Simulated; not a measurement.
YSF

Input

```
crystal:
  lattice:
    - [3.7771241133, 0.0, 0.0]
    - [0.0, 3.6509681679, 0.0]
    - [0.0, 0.0, 6.8196709384]
  atoms:
    - { symbol: "Y", position: [0.0, 0.5, 0.2267881542] }
    - { symbol: "Y", position: [0.5, 0.0, 0.7732118458] }
    - { symbol: S, position: [0.0, 0.5, 0.644169242] }
    - { symbol: S, position: [0.5, 0.0, 0.355830758] }
    - { symbol: F, position: [0.0, 0.0, 0.0018757821] }
    - { symbol: F, position: [0.5, 0.5, -0.0018757821] }
kpoints:
  mp_grid: { grid: [8, 8, 4] }
  band_path:
    path:
      - [0.0, 0.0, 0.0]
      - [0.0, 0.5, 0.0]
      - [0.5, 0.5, 0.0]
      - [0.0, 0.0, 0.5]
      - [0.0, 0.5, 0.5]
      - [0.5, 0.5, 0.5]
    npoints: 1
hamiltonian:
  xc: r2scan
scf:
  occupations: { method: fixed }
  n_extra_bands: 5
output:
  forces: true
  stress: true
  eigenvalues: true
  write_density: true
  write_potential: true
  elf: true
  volumetric_format: npy
```

Command:

```sh
dft run input.yaml --threads 4 --pin off --max-ram 4608MiB --backend cpu --events-out ev --progress --plain --runs-dir out
```

Below, planes, directions and counts refer to the conventional cell (a = 3.65 Å, b = 3.78 Å, c = 6.82 Å, α = 90.00°, β = 90.00°, γ = 90.00°).

Space group Pmmn; a structure from a database of computed crystals, not necessarily the ambient phase; started from the database structure prototype, which need not be the ambient phase; changed on purpose from its base cell (uniaxial y strain -3.3%); computed pressure about 4 GPa in this cell.

Level of theory: DFT, r2SCAN, plane waves, PAW.

**What can the converged valence pseudo-density and electron localisation function tell about the bonding?**

Y–F (2.38 Å): ρ at the midpoint is about 0.28 e/Å³; the ELF is about 0.05 at the midpoint; a largely ionic contact.
Y–S (2.85 Å): ρ is about 0.25 e/Å³ halfway; the ELF peaks at about 0.90 in the valence shell of S, 0.9 Å from its nucleus, and is about 0.35 at the midpoint (an ionic contact with no shared pair).

**Metal or insulator at this level of theory?**

It is gapped, with a Kohn–Sham gap of 1.5 eV on the k-point mesh (the band edges may lie off the mesh, which would make the gap smaller).

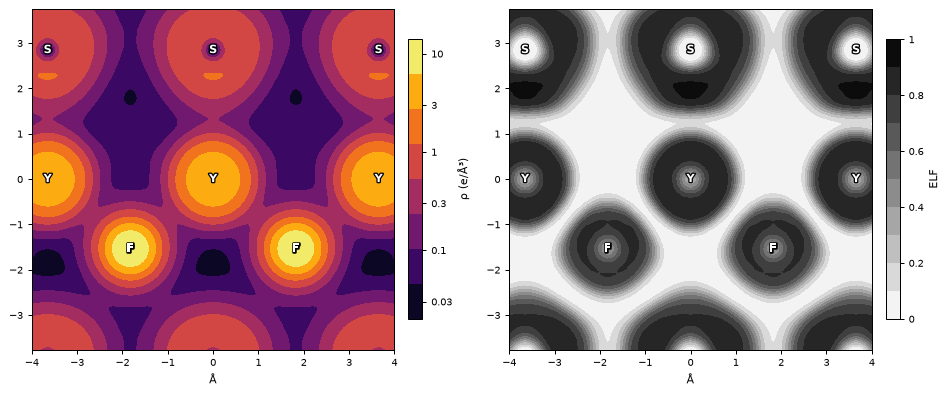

Computed valence pseudo-density and electron localisation function on the (010) plane of the conventional cell, in this order. 

In a PAW calculation such maps are meaningful between the atoms, not at the nuclei.

The r2SCAN single point behind this (6 atoms in its input) took 8.9 s on 4 threads of Arm Neoverse V2, with a peak memory of 0.66 GiB. The host was shared, and the program was a development build.
